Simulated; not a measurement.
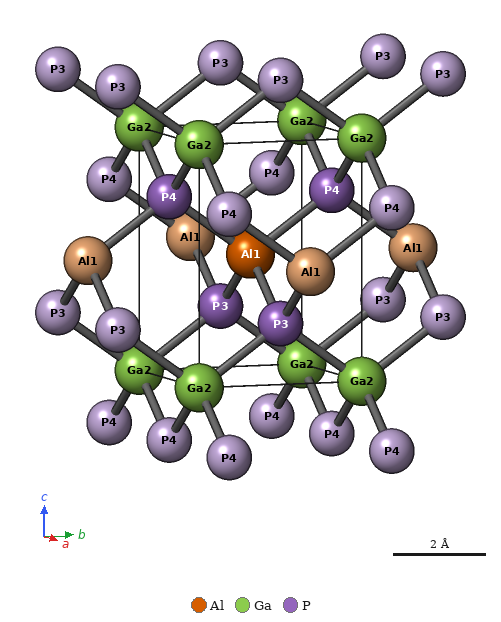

*The input geometry (ball-and-stick view of the cell of the calculation, seen slightly off an axis; neighbours outside the cell are drawn fainter; atoms are numbered from 1 in the order of the input).*

Near neighbours in the crystal (not all of them lie inside the picture): Al has 4 P at 2.31 Å; Ga has 4 P at 2.31 Å; P has 2 Al at 2.31 Å and 2 Ga at 2.31 Å.

# Single-point calculation, with input and output: AlGaP₂

The run: single-point calculation of AlGaP₂ (P-4m2, 4 atoms in the cell). Method and program: DFT, PBE, plane waves, PAW, no spin polarisation.

The structure derives from a Materials Project entry. Figures and captions count atoms from 1; the log counts them from 0 in places.

### The program's output
```
Engine: dft, aarch64-unknown-linux-gnu
Pseudopotentials: kind: paw
Pseudopotential: Al, paw, valence charge 3, recommended cutoff 420 eV (normal), Al.paw
Pseudopotential: Ga, paw, valence charge 13, recommended cutoff 420 eV (normal), Ga.paw
Pseudopotential: P, paw, valence charge 5, recommended cutoff 420 eV (normal), P.paw
Functional definition: PBE
  parameter kappa = 0.804
  parameter beta = 0.06672455060314922
  exchange = pbe_x(kappa = kappa, mu = beta*pi^2/3)
  correlation = pbe_c(beta = beta)
Crystal: 4 atoms, lattice volume = 76.001 Å³
Basis set: ecut = 420 eV, 1465 PW (Γ), exchange–correlation on 90×90×128 points (8 copies of the dense FFT grid, shifted against one another)
Bands: 17, of which v1, the nominal top of the filled ones, is band 13 counted from 1 (12 counted from 0)
Symmetry: 8 space group operations
Space group: P-4m2 (ITA 115), of the structure as read, at distance tolerance 4.2e-5 Å
k-points: 60 of 384 (time reversal used)
Non-local potential: Al, projectors of the file, l = 0: 2, l = 1: 2, l = 2: 1
Non-local potential: Ga, projectors of the file, l = 0: 2, l = 1: 2, l = 2: 3, l = 3: 1
Non-local potential: P, projectors of the file, l = 0: 2, l = 1: 2, l = 2: 2
PAW form: soft (Blöchl's): semilocal exchange-correlation on the pseudo side does not see the compensation charge
PAW one-centre angular grid: Al, 110 points (default); XC on 64 Gauss nodes
PAW one-centre angular grid: Ga, 590 points (default); XC on 64 Gauss nodes
PAW one-centre angular grid: P, 110 points (default); XC on 64 Gauss nodes
Initial density: superposition of atomic densities (neutral atoms: chi_scale 0, normalization atom), corrected by the library's trained network
Initial wavefunctions: pseudopotential atomic-orbital guess
Functional: x = pbe(κ = 0.804, μ = 0.2195149727645171), c = pbe(β = 0.06672455060314922)
SCF iter   1: F=—  HF=-5833.793380 eV  |F-HF|=—  |Δ(HF+E_count)|=         —  Δρ=1.35e-3  dr2=2.19e-3  ethr=1.77e-3  ⟨swp⟩=7.5  Hψ=6544  notcnv=0
preconditioner: auto → none  [insulator: Δε(μ)=1.462 eV  Ē_g=12.495 eV  σ=0.020 eV  W_gap=1.00  n_scr=14 (ndim 8)  ℏωp=21.7 eV  f_vac=0.000  D(μ)=0.00/eV (n_scr^D=0)  ε∞_Penn≈4.0]
SCF iter   2: F=—  HF=-5833.790587 eV  |F-HF|=—  |Δ(HF+E_count)|=   2.79e-3  Δρ=9.08e-4  dr2=3.91e-4  ethr=8.44e-6  ⟨swp⟩=2.8  Hψ=2637  notcnv=0
SCF iter   3: F=—  HF=-5833.790496 eV  |F-HF|=—  |Δ(HF+E_count)|=   9.17e-5  Δρ=2.90e-4  dr2=3.38e-5  ethr=1.51e-6  ⟨swp⟩=2.0  Hψ=1808  notcnv=0
SCF iter   4: F=—  HF=-5833.790527 eV  |F-HF|=—  |Δ(HF+E_count)|=   3.10e-5  Δρ=9.43e-5  dr2=4.41e-6  ethr=1.30e-7  ⟨swp⟩=3.0  Hψ=1923  notcnv=0
SCF iter   5: F=—  HF=-5833.790532 eV  |F-HF|=—  |Δ(HF+E_count)|=   4.97e-6  Δρ=2.59e-5  dr2=6.84e-7  ethr=1.70e-8  ⟨swp⟩=3.0  Hψ=1840  notcnv=0
SCF iter   6: F=-5833.790532 eV  HF=-5833.790532 eV  |F-HF|=6.65e-8  |Δ(HF+E_count)|=   5.49e-8  Δρ=1.21e-5  dr2=7.04e-8  ethr=3.85e-10  ⟨swp⟩=5.0  Hψ=5567  notcnv=0
SCF 1 converged in 6 iterations: F = -5833.790532 eV  dr2 = 7.04e-8
  greatest PAW one-centre occupation: 0.994 electrons in one spin orbital (limit 2), on the Ga atom at site 1 (counted from 0), in its partial waves of l = 2
```

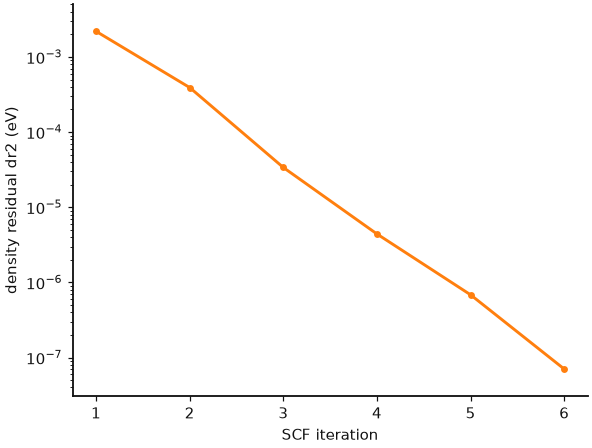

*Convergence of the self-consistent field: density residual dr2 against the SCF iteration.*

The residual falls at every step.

```
SCF converged after 6 iterations
Free energy (F): -5833.790532 eV
Harris-Foulkes:  -5833.790532 eV  (|F-HF|=6.65e-8)
Internal energy: -5833.790532 eV  (E = F + TS)
E sigma→0 (E₀):  -5833.790532 eV
Fermi energy:    7.549725 eV
--- Per-component energies (eV) ---
  E_band       = -46.020555
  E_kinetic    = 284.634179
  E_local      = -2538.306887  (includes V_loc(G=0)·N_el)
  E_nonlocal   = 504.389926
  E_hartree    = 1172.452885
  E_xc         = -234.339642
  E_vxc        = -211.723106  (∫ρ·V_xc dr)
  E_paw        = -3595.270364  (= ΣΔE_a)
  E_vpaw       = -429.914064  (= ΣTr[D̂ρ^β])
  E_aug_tail   = -0.000000  (compensation charges beyond the density's cutoff)
  E_ewald      = -1427.350629
  E_smearing   = -0.000000  (= −TS)
  E_closure    = 0.000000  (closes the sum)
  Σ components = -5833.790532   (vs F -5833.790532, Δ=0.00e0)
--- Forces (eV/Å), atoms counted from 1 ---
  atom   1  Al    -0.00000000     0.00000000     0.00000000
  atom   2  Ga    -0.00000000     0.00000000     0.00000000
  atom   3  P      0.00000000    -0.00000000    -0.00208098
  atom   4  P      0.00000000    -0.00000000     0.00208098
  max |Σ_I F_I| component: 3.47e-17 eV/Å
--- Stress (GPa, compression-positive) ---
        9.253291       0.000000       0.000000
        0.000000       9.253291      -0.000000
        0.000000      -0.000000       9.256264
  P = ⅓ Tr σ = 9.2543 GPa (92.543 kbar)
--- Band table (eV; the first three rows and the last of 60) ---
  k-point 0: bands = ["-7.6770", "-7.5667", "-7.5667", "-7.5104", "-7.4716", "-5.6429", "-2.6971", "0.5316", "4.2304", "4.2304", "6.7428", "6.8120", "6.8120", "8.3790", "8.7169", "10.1360", "11.0713"]
  k-point 1: bands = ["-7.6791", "-7.5669", "-7.5669", "-7.5098", "-7.4716", "-5.5256", "-3.0843", "1.0435", "4.3417", "4.3417", "6.1253", "6.5120", "6.5120", "8.3740", "9.0941", "10.6605", "10.8007"]
  k-point 2: bands = ["-7.6831", "-7.5673", "-7.5673", "-7.5087", "-7.4716", "-5.1876", "-3.8227", "2.1420", "4.6645", "4.6645", "4.9180", "5.8799", "5.8799", "8.6782", "9.8157", "10.0356", "11.4773"]
  k-point 59: bands = ["-7.6441", "-7.6441", "-7.5258", "-7.5116", "-7.4772", "-2.6146", "-2.6146", "0.2692", "1.4376", "3.0281", "3.2944", "3.4287", "3.4287", "11.3129", "11.3129", "12.2617", "12.7062"]
```

This output came from the following input.

### Input file
```yaml
crystal:
  lattice:
    - [3.7759317864, 0.0, 0.0]
    - [0.0, 3.7759317864, 0.0]
    - [0.0, 0.0, 5.3305048705]
  atoms:
    - { symbol: Al, position: [0.5, 0.5, 0.5] }
    - { symbol: Ga, position: [0.0, 0.0, 0.0] }
    - { symbol: P, position: [0.0, 0.5, 0.2507385255] }
    - { symbol: P, position: [0.5, 0.0, 0.7492614745] }
basis:
  ecutwfc: 420
  ecutrho_ratio: 12
kpoints:
  mp_grid: { grid: [8, 8, 6] }
hamiltonian:
  xc: pbe
scf:
  occupations: { method: gaussian, width: 0.02 }
output:
  forces: true
  eigenvalues: true
  stress: true
```

Command:
```bash
dft run input.yaml --threads 1 --pin off --max-ram 2560MiB --backend cpu --events-out ev --progress --plain --runs-dir out
```

### Key numbers

```csv
quantity,value
outcome,converged
space group (tolerance 0.01 Å),P-4m2 (115)
electrons treated,26
free energy,−5833.7905 eV
Fermi energy,7.550 eV
gap on the k-point mesh,1.48 eV
pressure,9.25 GPa
largest force (length of the vector),0.002 eV/Å
hardware,"1 thread of Arm Neoverse V2, 112 GiB of memory available, shared host"
wall time,8.4 s
peak memory,0.48 GiB
```

### Remarks

Settings chosen away from the usual ones: basis.ecutrho_ratio set to 12. The cell is under a pressure of 9.3 GPa at this level, so it is not at its equilibrium volume.
